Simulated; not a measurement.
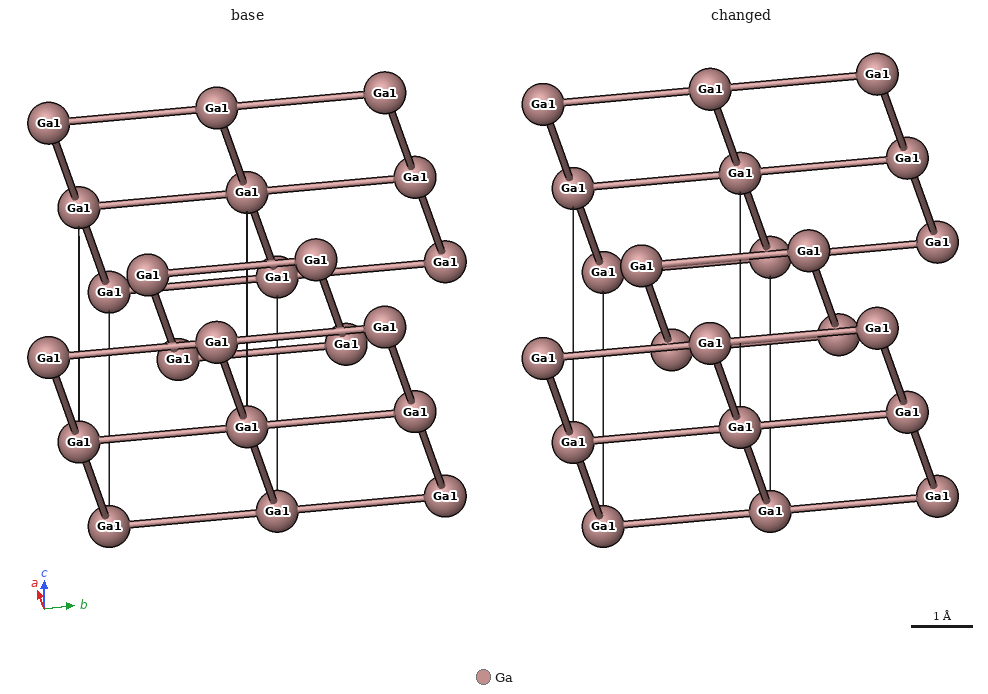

Left: a symmetric starting cell of Ga. Right: the same structure after one change, at the same scale. The picture is a ball-and-stick view of the conventional cell (2 times the calculation's cell), repeated 2 × 2 × 1 with one cell outlined, seen from a free direction. Lengths and directions refer to the drawn axes.

All numbers below come from an electronic-structure code, DFT PBEsol, scalar-relativistic, plane waves, PAW. Settings: plane-wave cutoff 420 eV; k-point mesh 20 × 20 × 20; occupations gaussian; smearing width 0.1 eV; no spin polarisation.

Which change leads from the left to the right?

The cell is strained by +8.4 % along c and −0.6 % across it (volume +7.2 %), the atoms keeping their fractional coordinates. No relaxation follows. The starting cell wasn't computed here and needn't be at equilibrium, so the pressure needn't be due to the change alone.

How do the computed properties respond?

The pressure is −3.0 GPa (not all of it need come from the change, since the unchanged cell can be under pressure at this level too). The principal stresses (compression positive) are −4.1 GPa along c and −2.4 GPa across it. All forces vanish by symmetry. Some distances before and after: Ga–Ga 2.808 → 2.792 Å. The space group stays I4/mmm (No. 139).

Timing: the PBEsol single point behind this took 7.5 s on one thread (processor not recorded). The program was a development build.
